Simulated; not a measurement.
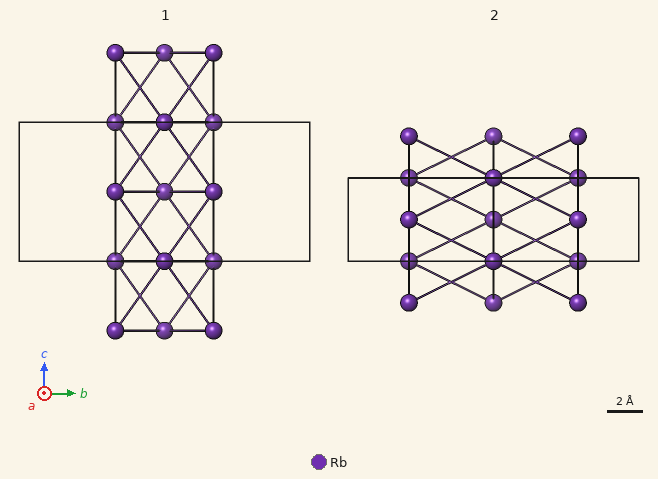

Two geometries of a wire of composition Rb, drawn at one scale. One is the start of a relaxation, the other its converged end. Style: ball-and-stick. Shown: the cell of the calculation, with the vacuum cut short, along the a axis.

These are results of an electronic-structure code, DFT PBE, scalar-relativistic, plane waves, PAW, not measurements. (plane-wave cutoff 420 eV; k-point mesh 1 × 1 × 4; occupations gaussian; smearing width 0.05 eV; no spin polarisation; cell relaxed at fixed a, b, alpha, beta, gamma; force threshold 0.02 eV/Å; at most 45 steps)

Which one is relaxed?

Structure 2 is the relaxed one. Case: wire along [1 1 0], 6 atoms a period. The energy falls by 0.657 eV per cell of the calculation in 18 accepted moves (19 points after the start). The largest force component goes from 0.063 to 0.00072 eV/Å. At 1 point the geometry stayed and the basis and grid were re-selected for the new cell (energy shift of 0.1 meV per cell of the calculation at most each time). The largest moves relative to the structure's centre, 2.04 Å, are those of Rb atoms. Along the periodic axis the drawn cell goes c 8.019 → 4.805 Å (−40.1 %). Some distances before and after: Rb–Rb 8.019 → 4.805 Å, Rb–Rb 4.910 → 6.402 Å, Rb–Rb 5.670 → 4.769 Å, Rb–Rb 5.670 → 4.813 Å.

Limits of the set-up: the k-point mesh may be coarse for a cell with partly filled bands.

The PBE cell relaxation behind this (6 atoms in its input) took 74 s (wall time) on 4 threads of Arm Neoverse V2, with a peak memory of 1.4 GiB. Command: `dft run input.yaml --threads 4 --pin off --max-ram 9216MiB --backend cpu --events-out ev --progress --plain --runs-dir out`. The host was shared, and the program was a development build.
